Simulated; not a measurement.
## Run report: AlN, geometry relaxation

AlN (4 atoms in the cell), computed with DFT r2SCAN, scalar-relativistic, plane waves, PAW, no spin polarisation.

The structure derives from a Materials Project entry. It belongs to a series of runs on one base structure; here: shear of c along a, cell held, atoms relaxed: +3.0 %. Figures and captions count atoms from 1; the log counts them from 0 in places.

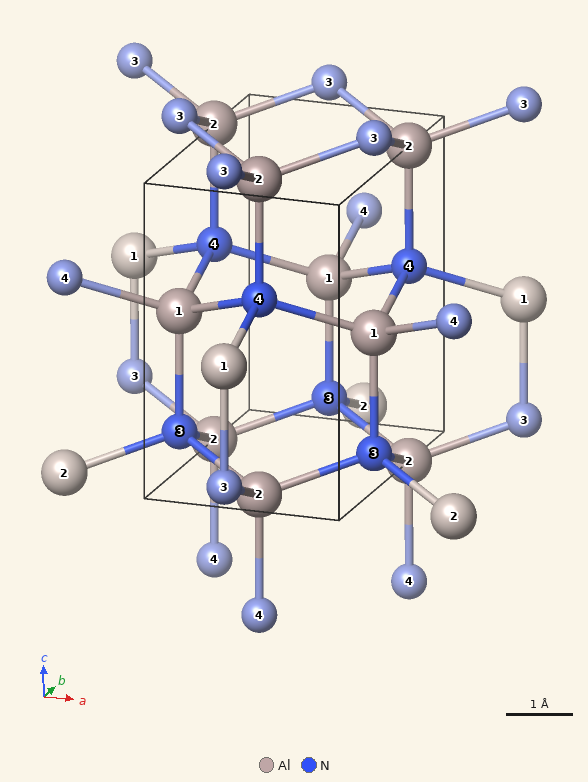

The input geometry (ball-and-stick view of the cell 2 times as large as that of the calculation, set on its symmetry axes, seen slightly off an axis; neighbours outside the cell are drawn fainter; atoms are numbered from 1 in the order of the input). Near neighbours in the crystal (not all of them lie inside the picture): Al has 4 N at 1.88 to 1.90 Å; N has 4 Al at 1.88 to 1.90 Å.

Input file:
```yaml
crystal:
  lattice:
    - [3.1066984497, 0.0, 0.0]
    - [-1.5533492249, 2.6904797793, 0.0]
    - [0.1493569038, 0.0, 4.9785634599]
  atoms:
    - { symbol: Al, position: [0.6658724257, 0.333343382, 0.499215112] }
    - { symbol: Al, position: [0.3325290438, 0.666656618, 0.999215112] }
    - { symbol: "N", position: [0.6674387482, 0.3332789659, 0.880784888] }
    - { symbol: "N", position: [0.3341597823, 0.6667210341, 0.380784888] }
basis:
  ecutwfc: 500
kpoints:
  mp_grid: { grid: [9, 9, 6] }
hamiltonian:
  xc: r2scan
scf:
  occupations: { method: gaussian, width: 0.02 }
output:
  forces: true
  stress: true
  eigenvalues: true
  write_density: true
  write_potential: true
  elf: true
  volumetric_format: npy
relax:
  adjacent_minimum: "off"
  f_tol: 0.008
  max_steps: 40
```

Launch command:
```bash
dft run input.yaml --threads 1 --pin off --max-ram 2560MiB --backend cpu --events-out ev --progress --plain --runs-dir out
```

The program's output:
```
Warning: output.stress: scf.convergence.dr2_threshold = 6.4e-8 eV (the default of a walk held to its f_tol) is looser than the 4e-10 eV advised for a printed stress (1e-10 eV for each atom of the cell: 4). What an SCF threshold leaves in a stress goes as its square root, and in the free energy as the threshold itself, and one threshold admits the most on a small cell: of the crystals measured, under no hybrid functional and no lock of the moments, on runs that ended without the residual-converged pass, on stresses that held no estimate of that error, the worst erred by over 100 MPa in a component at 1e-7 eV an atom and by under 5 at 1e-10. Every solve of this run answers to scf.convergence.dr2_threshold, and the tensor of one is reported: a single SCF on the reported geometry and on this run's grids (its basis.xc_grid and basis.ecutrho_ratio typed), with scf.convergence.dr2_threshold at 4e-10 eV or tighter, prints it and tightens no other solve. Else set scf.convergence.dr2_threshold to 4e-10 eV or tighter. The threshold is an SCF's pass mark: one that does not reach it within its budget of iterations ends unconverged, or closes short of it on a stop that the run arms, and scf.convergence.dr2_threshold's page says what that costs each kind of run
Engine: dft, aarch64-unknown-linux-gnu
Pseudopotentials: kind: paw
Pseudopotential: Al, paw, valence charge 3, recommended cutoff 500 eV (meta_gga), Al.paw
Pseudopotential: N, paw, valence charge 5, recommended cutoff 500 eV (meta_gga), N.paw
Functional definition: r2SCAN
  parameter k0 = 0.174
  parameter k1 = 0.065
  parameter a1 = 4.9479
  exchange = r2scan_x(k0 = k0, k1 = k1, a1 = a1)
  correlation = r2scan_c
Crystal: 4 atoms, lattice volume = 41.613 Å³
Basis set: ecut = 500 eV, 1075 PW (Γ), exchange–correlation on 96×96×160 points (64 copies of the dense FFT grid, shifted against one another)
Bands: 12, of which v1, the nominal top of the filled ones, is band 8 counted from 1 (7 counted from 0)
Symmetry: 2 space group operations
Space group: Cc (ITA 9), of the structure as read, at distance tolerance 3.5e-5 Å
k-points: 140 of 486 (time reversal used)
Non-local potential: Al, projectors of the file, l = 0: 2, l = 1: 2, l = 2: 1
Non-local potential: N, projectors of the file, l = 0: 2, l = 1: 2, l = 2: 1
PAW form: soft (Blöchl's): semilocal exchange-correlation on the pseudo side does not see the compensation charge
PAW frozen core: Al, regenerated for the run's functional (the file was generated under x = pbe(κ = 0.804, μ = 0.2195149727645171), c = pbe(β = 0.06672455060314922))
PAW frozen core: N, regenerated for the run's functional (the file was generated under x = pbe(κ = 0.804, μ = 0.2195149727645171), c = pbe(β = 0.06672455060314922))
PAW one-centre angular grid: Al, 302 points (default); XC on 160 Gauss nodes
PAW one-centre angular grid: N, 302 points (default); XC on 160 Gauss nodes
Initial density: superposition of atomic densities (neutral atoms: chi_scale 0, normalization atom), corrected by the library's trained network
Initial wavefunctions: pseudopotential atomic-orbital guess
Functional: x = r2scan, c = r2scan; τ floored in thin density (d = 2e-4 eV/Å³)
SCF iter   1: F=—  HF=-1856.813274 eV  |F-HF|=—  |Δ(HF+E_count)|=         —  Δρ=6.55e-3  dr2=1.76e-2  dr2_τ=3.14e-1  ethr=1.77e-3  ⟨swp⟩=6.3  Hψ=11675  notcnv=0
preconditioner: auto → none  [insulator: Δε(μ)=4.741 eV  Ē_g=14.222 eV  σ=0.020 eV  W_gap=1.00  n_scr=2 (ndim 8)  ℏωp=23.0 eV  f_vac=0.000  D(μ)=0.00/eV (n_scr^D=0)  ε∞_Penn≈3.6]
SCF iter   2: F=—  HF=-1856.955925 eV  |F-HF|=—  |Δ(HF+E_count)|=   1.43e-1  Δρ=4.51e-3  dr2=3.81e-3  dr2_τ=2.91e-4  ethr=1.10e-4  ⟨swp⟩=3.0  Hψ=5021  notcnv=0
SCF iter   3: F=—  HF=-1856.955599 eV  |F-HF|=—  |Δ(HF+E_count)|=   3.26e-4  Δρ=6.68e-4  dr2=1.36e-4  dr2_τ=5.98e-5  ethr=2.38e-5  ⟨swp⟩=2.0  Hψ=2240  notcnv=0
SCF iter   4: F=—  HF=-1856.955587 eV  |F-HF|=—  |Δ(HF+E_count)|=   1.15e-5  Δρ=1.87e-4  dr2=1.53e-5  dr2_τ=9.01e-7  ethr=8.51e-7  ⟨swp⟩=2.0  Hψ=2629  notcnv=0
iter 5 did not close the SCF: its close was put off for the readings that it lacked (scf_convergence_deferred on its scf_iter line)
SCF iter   5: F=-1856.955583 eV  HF=-1856.955584 eV  |F-HF|=4.00e-7  |Δ(HF+E_count)|=   3.68e-6  Δρ=4.69e-5  dr2=1.08e-6  dr2_τ=1.08e-7  ethr=9.55e-8  ⟨swp⟩=2.0  Hψ=2754  notcnv=0
SCF iter   6: F=-1856.955584 eV  HF=-1856.955584 eV  |F-HF|=1.19e-7  |Δ(HF+E_count)|=   2.01e-8  Δρ=2.21e-5  dr2=2.41e-7  dr2_τ=4.53e-9  ethr=6.73e-9  ⟨swp⟩=5.1  Hψ=9467  notcnv=0
SCF 1 converged in 6 iterations: F = -1856.955584 eV  dr2 = 2.41e-7
  greatest PAW one-centre occupation: 0.794 electrons in one spin orbital (limit 2), on the N atom at site 3 (counted from 0), in its partial waves of l = 0
relax step   1: F+E_penalty+E_count = -1856.95558358 eV  Δ(F+E_penalty+E_count) = +0.000e0 eV  max|allowed force component| = 7.787e-2 eV/Å  Δτ_max = 0.0000 Å  (6 SCF iters, dr2 threshold 1.60e-6 eV, accepted)
Initial density: handed on by an earlier stage of this run
Initial wavefunctions: those handed on with the density
iter 1 solved again at ethr=6.72e-8 eV; its pass at ethr=3.10e-3 eV (dr2=1.08e-5 eV) is discarded
SCF iter   1: F=—  HF=-1856.955792 eV  |F-HF|=—  |Δ(HF+E_count)|=         —  Δρ=1.63e-4  dr2=1.15e-5  dr2_τ=3.37e-5  ethr=6.72e-8  ⟨swp⟩=1.4  Hψ=7148  notcnv=0
preconditioner: auto → none  [insulator: Δε(μ)=4.836 eV  Ē_g=14.170 eV  σ=0.020 eV  W_gap=1.00  n_scr=2 (ndim 8)  ℏωp=23.0 eV  f_vac=0.000  D(μ)=0.00/eV (n_scr^D=0)  ε∞_Penn≈3.6]
SCF iter   2: F=—  HF=-1856.955788 eV  |F-HF|=—  |Δ(HF+E_count)|=   4.13e-6  Δρ=5.88e-5  dr2=1.25e-6  dr2_τ=5.27e-8  ethr=6.72e-8  ⟨swp⟩=2.2  Hψ=2712  notcnv=0
SCF iter   3: F=-1856.955788 eV  HF=-1856.955788 eV  |F-HF|=8.72e-9  |Δ(HF+E_count)|=   2.05e-7  Δρ=1.45e-5  dr2=4.97e-8  dr2_τ=7.44e-9  ethr=2.37e-9  ⟨swp⟩=9.0  Hψ=12632  notcnv=0
SCF 2 converged in 3 iterations: F = -1856.955788 eV  dr2 = 4.97e-8
relax step   2: F+E_penalty+E_count = -1856.95578814 eV  Δ(F+E_penalty+E_count) = -2.046e-4 eV  max|allowed force component| = 5.444e-2 eV/Å  Δτ_max = 0.0008 Å  (3 SCF iters, dr2 threshold 3.79e-7 eV, accepted)
SCF iter   1: F=—  HF=-1856.956005 eV  |F-HF|=—  |Δ(HF+E_count)|=         —  Δρ=3.64e-4  dr2=5.67e-5  dr2_τ=1.62e-4  ethr=3.61e-6  ⟨swp⟩=2.2  Hψ=5629  notcnv=0
preconditioner: auto → none  [insulator: Δε(μ)=4.833 eV  Ē_g=14.170 eV  σ=0.020 eV  W_gap=1.00  n_scr=2 (ndim 8)  ℏωp=23.0 eV  f_vac=0.000  D(μ)=0.00/eV (n_scr^D=0)  ε∞_Penn≈3.6]
SCF iter   2: F=—  HF=-1856.955985 eV  |F-HF|=—  |Δ(HF+E_count)|=   1.92e-5  Δρ=1.32e-4  dr2=6.33e-6  dr2_τ=2.30e-7  ethr=3.55e-7  ⟨swp⟩=2.0  Hψ=3640  notcnv=0
SCF iter   3: F=-1856.955985 eV  HF=-1856.955985 eV  |F-HF|=5.33e-8  |Δ(HF+E_count)|=   9.79e-7  Δρ=2.73e-5  dr2=1.18e-7  dr2_τ=5.64e-9  ethr=1.16e-9  ⟨swp⟩=6.1  Hψ=10162  notcnv=0
SCF 3 converged in 3 iterations: F = -1856.955985 eV  dr2 = 1.18e-7
relax step   3: F+E_penalty+E_count = -1856.95598457 eV  Δ(F+E_penalty+E_count) = -1.964e-4 eV  max|allowed force component| = 9.264e-4 eV/Å  Δτ_max = 0.0018 Å  (3 SCF iters, dr2 threshold 1.85e-7 eV, accepted)
iter 1 solved again at ethr=7.40e-10 eV; its pass at ethr=3.10e-3 eV (dr2=1.18e-7 eV) is discarded
SCF iter   1: F=—  HF=-1856.955985 eV  |F-HF|=—  |Δ(HF+E_count)|=         —  Δρ=2.73e-5  dr2=1.18e-7  dr2_τ=5.64e-9  ethr=7.40e-10  ⟨swp⟩=1.0  Hψ=6722  notcnv=0
preconditioner: auto → none  [insulator: Δε(μ)=4.834 eV  Ē_g=14.170 eV  σ=0.020 eV  W_gap=1.00  n_scr=2 (ndim 8)  ℏωp=23.0 eV  f_vac=0.000  D(μ)=0.00/eV (n_scr^D=0)  ε∞_Penn≈3.6]
SCF iter   2: F=-1856.955985 eV  HF=-1856.955985 eV  |F-HF|=1.59e-8  |Δ(HF+E_count)|=   4.67e-8  Δρ=1.30e-5  dr2=2.79e-8  dr2_τ=1.22e-9  ethr=4.00e-10  ⟨swp⟩=5.7  Hψ=8683  notcnv=0
SCF 4 converged in 2 iterations: F = -1856.955985 eV  dr2 = 2.79e-8
relax step   4: F+E_penalty+E_count = -1856.95598458 eV  Δ(F+E_penalty+E_count) = -9.352e-9 eV  max|allowed force component| = 9.375e-4 eV/Å  Δτ_max = 0.0000 Å  (2 SCF iters, accepted)
iter 1 solved again at ethr=1.75e-10 eV; its pass at ethr=3.10e-3 eV (dr2=2.79e-8 eV) is discarded
SCF iter   1: F=—  HF=-1856.955985 eV  |F-HF|=—  |Δ(HF+E_count)|=         —  Δρ=1.30e-5  dr2=2.79e-8  dr2_τ=1.22e-9  ethr=1.75e-10  ⟨swp⟩=1.0  Hψ=10467  notcnv=0
SCF iter   2: F=-1856.955985 eV  HF=-1856.955985 eV  |F-HF|=4.80e-9  |Δ(HF+E_count)|=   1.25e-8  Δρ=6.38e-6  dr2=7.13e-9  dr2_τ=3.21e-10  ethr=1.75e-10  ⟨swp⟩=6.0  Hψ=7560  notcnv=0
SCF 5 converged in 2 iterations: F = -1856.955985 eV  dr2 = 7.13e-9
```

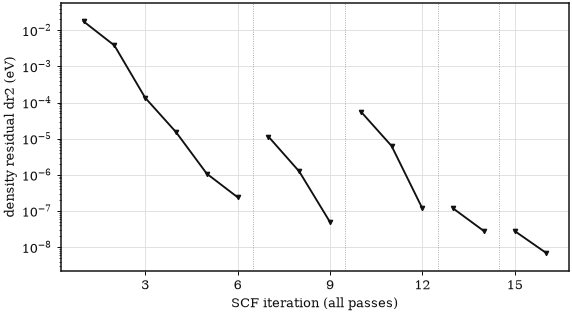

Convergence of the self-consistent field: density residual dr2 against the SCF iteration. Dotted lines part the SCF passes that the log prints in full.

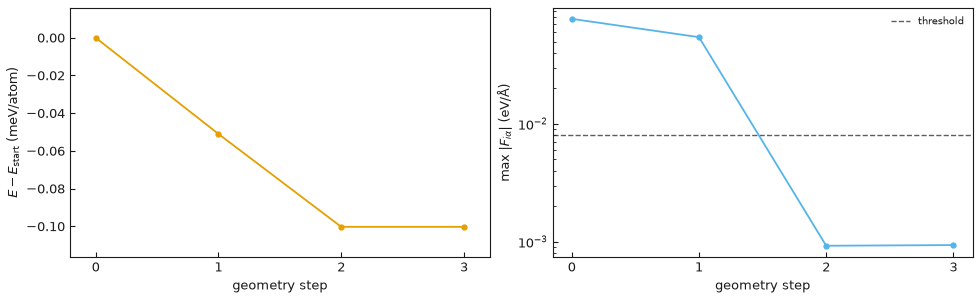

Progress of the relaxation, step by step (the first geometry is step 0 here and step 1 in the log). After 3 geometry steps the energy has fallen by 0.1 meV per atom. The largest force component goes from 0.078 to 0.00094 eV/Å. The atoms keep their places (all moves are under 0.005 Å). The lattice vectors keep their values. Among the contacts that change: Al1–N4 1.878 → 1.882 Å. The space group stays Cc (No. 9). (Atoms are counted from 1 in the order of the input.)

```
SCF converged after 2 iterations
Free energy (F): -1856.955985 eV
Harris-Foulkes:  -1856.955985 eV  (|F-HF|=4.80e-9)
Internal energy: -1856.955985 eV  (E = F + TS)
E sigma→0 (E₀):  -1856.955985 eV
Fermi energy:    9.382073 eV
--- Per-component energies (eV) ---
  E_band       = 23.183687
  E_kinetic    = 321.344264
  E_local      = -448.597507  (includes V_loc(G=0)·N_el)
  E_nonlocal   = 108.520162
  E_hartree    = 157.322561
  E_xc         = -197.816169
  E_vxc        = -238.478154  (∫ρ·V_xc dr)
  E_paw        = -1204.931173  (= ΣΔE_a)
  E_vpaw       = -47.052924  (= ΣTr[D̂ρ^β])
  E_aug_tail   = 0.000038  (compensation charges beyond the density's cutoff)
  E_vtau       = 12.802689  (kinetic-family band-sum trace: ∫τ·v_τ [+ j·A + Jᵃ·Aᵃ] dr)
  E_ewald      = -592.618815
  E_core_change = -0.179345  (= ΣΔE_core)
  E_smearing   = -0.000000  (= −TS)
  E_closure    = -0.000000  (closes the sum)
  Σ components = -1856.955985   (vs F -1856.955985, Δ=0.00e0)
--- Forces (eV/Å), atoms counted from 1 ---
  atom   1  Al    -0.00044773    -0.00094125     0.00023675
  atom   2  Al    -0.00044773     0.00094125     0.00023675
  atom   3  N      0.00042145    -0.00077961    -0.00032660
  atom   4  N      0.00042145     0.00077961    -0.00032660
  max |Σ_I F_I| component: 1.80e-4 eV/Å
--- Stress (GPa, compression-positive) ---
       -0.233886      -0.000000      -3.686762
       -0.000000       0.025369      -0.000000
       -3.686665      -0.000000       0.143633
  P = ⅓ Tr σ = -0.0216 GPa (-0.216 kbar)
--- Band table (eV; the first three rows and the last of 140) ---
  k-point 0: bands = ["-9.0515", "-6.9362", "0.8610", "6.0453", "6.0496", "6.6747", "6.7080", "6.9653", "11.7989", "14.4561", "18.4993", "18.9753"]
  k-point 1: bands = ["-8.9446", "-7.1348", "1.2303", "6.0864", "6.0904", "6.3152", "6.6621", "6.6811", "12.2926", "14.5132", "18.3209", "18.9329"]
  k-point 2: bands = ["-8.6357", "-7.6138", "2.2104", "5.0226", "6.1994", "6.2023", "6.5399", "6.5428", "13.2783", "14.5351", "18.0497", "18.9366"]
  k-point 139: bands = ["-7.3899", "-6.4670", "2.2165", "2.5291", "3.9386", "4.2956", "5.2912", "5.9185", "13.9658", "14.8499", "16.3105", "17.6301"]
--- Relaxed structure (4 steps of the walk, 4 accepted, 0 SCFs on fresh bases) ---
  F+E_penalty+E_count = -1856.95598458 eV   max|allowed force component| = 9.375e-4 eV/Å
  atoms:
    - { symbol: Al, position: [0.6650747822315735, 0.3333545881332534, 0.4992807743755559] }
    - { symbol: Al, position: [0.33172019409832004, 0.6666454118667465, 0.9992807743755557] }
    - { symbol: N, position: [0.6681491263547207, 0.33309322903933447, 0.8807192256244442] }
    - { symbol: N, position: [0.3350558973153861, 0.6669067709606656, 0.38071922562444405] }
```

Trajectory as extended XYZ (Å, eV, eV/Å), 4 frames, from step=1 to step=4:
```
4
Lattice="3.1067 0.0000 0.0000 -1.5533 2.6905 0.0000 0.1494 0.0000 4.9786" Properties=species:S:1:pos:R:3:forces:R:3 step=1 energy=-1856.95558
Al    1.6254    0.8969    2.4854   -0.0779  -0.0088   0.0092
Al    0.1468    1.7936    4.9747   -0.0779   0.0088   0.0092
N     1.6874    0.8967    4.3850    0.0779  -0.0113  -0.0093
N     0.0594    1.7938    1.8958    0.0779   0.0113  -0.0093
4
Lattice="3.1067 0.0000 0.0000 -1.5533 2.6905 0.0000 0.1494 0.0000 4.9786" Properties=species:S:1:pos:R:3:forces:R:3 step=2 energy=-1856.95579
Al    1.6247    0.8970    2.4855   -0.0545  -0.0064   0.0064
Al    0.1460    1.7935    4.9748   -0.0545   0.0064   0.0064
N     1.6881    0.8964    4.3849    0.0544  -0.0068  -0.0064
N     0.0601    1.7941    1.8957    0.0544   0.0068  -0.0064
4
Lattice="3.1067 0.0000 0.0000 -1.5533 2.6905 0.0000 0.1494 0.0000 4.9786" Properties=species:S:1:pos:R:3:forces:R:3 step=3 energy=-1856.95599
Al    1.6229    0.8969    2.4857   -0.0003  -0.0009   0.0002
Al    0.1443    1.7936    4.9750   -0.0003   0.0009   0.0002
N     1.6899    0.8962    4.3847    0.0001  -0.0007  -0.0003
N     0.0618    1.7943    1.8954    0.0001   0.0007  -0.0003
4
Lattice="3.1067 0.0000 0.0000 -1.5533 2.6905 0.0000 0.1494 0.0000 4.9786" Properties=species:S:1:pos:R:3:forces:R:3 step=4 energy=-1856.95599
Al    1.6229    0.8969    2.4857   -0.0004  -0.0009   0.0002
Al    0.1443    1.7936    4.9750   -0.0004   0.0009   0.0002
N     1.6899    0.8962    4.3847    0.0003  -0.0008  -0.0003
N     0.0618    1.7943    1.8954    0.0003   0.0008  -0.0003
```

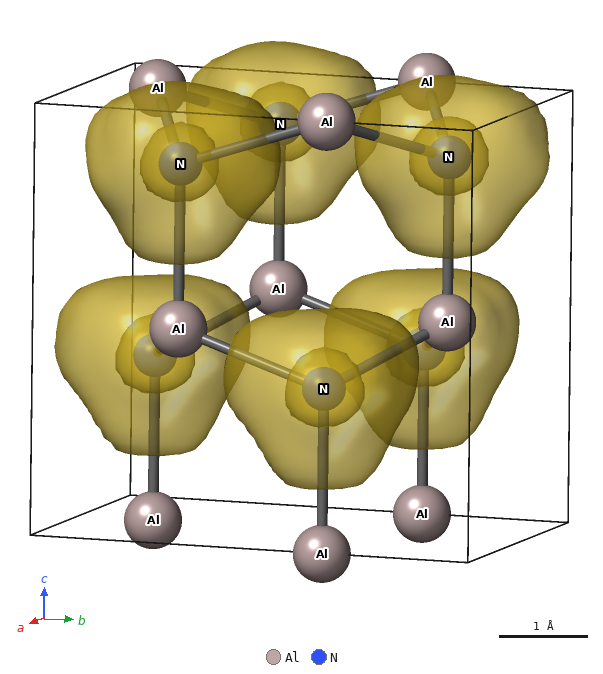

Isosurface of the electron localisation function at 0.7 (yellow), seen slightly off an axis. Only the valence region is drawn (cores and ρ < 0.01 e/Å³ removed). Sticks mark near contacts. The outline is the cell set on symmetry axes. Values along some short contacts: Al–N (1.88 Å): the ELF peaks at about 0.90 between the atoms, which marks a polar covalent bond. The fields are those of the smooth PAW valence density.

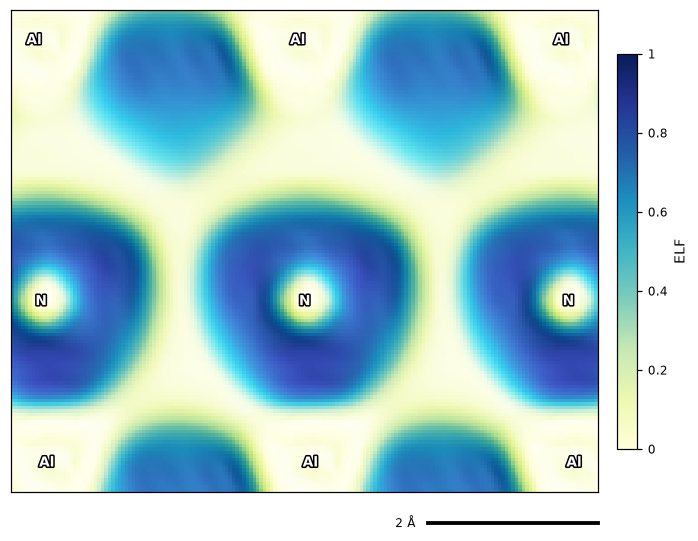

Electron localisation function on the (010) plane of the conventional cell. The section cuts through Al and N sites.

Summary:

| quantity | value |
| --- | --- |
| outcome | converged |
| space group (tolerance 0.01 Å) | Cc (9) |
| electrons treated | 16 |
| free energy | −1856.9560 eV |
| Fermi energy | 9.382 eV |
| gap on the k-point mesh | 4.83 eV |
| pressure | −0.02 GPa |
| final volume | 41.61 Å³ |
| largest force (length of the vector) at the end | 0.001 eV/Å |
| final cell | a = 3.107 Å, b = 3.107 Å, c = 4.981 Å, α = 90.86°, β = 88.28°, γ = 120.00° |
| hardware | 1 thread of Arm Neoverse V1, 24 GiB of memory available, shared host |
| wall time | 74 s |
| peak memory | 0.53 GiB |

The program warns: the SCF threshold is looser than advised for the printed stress.
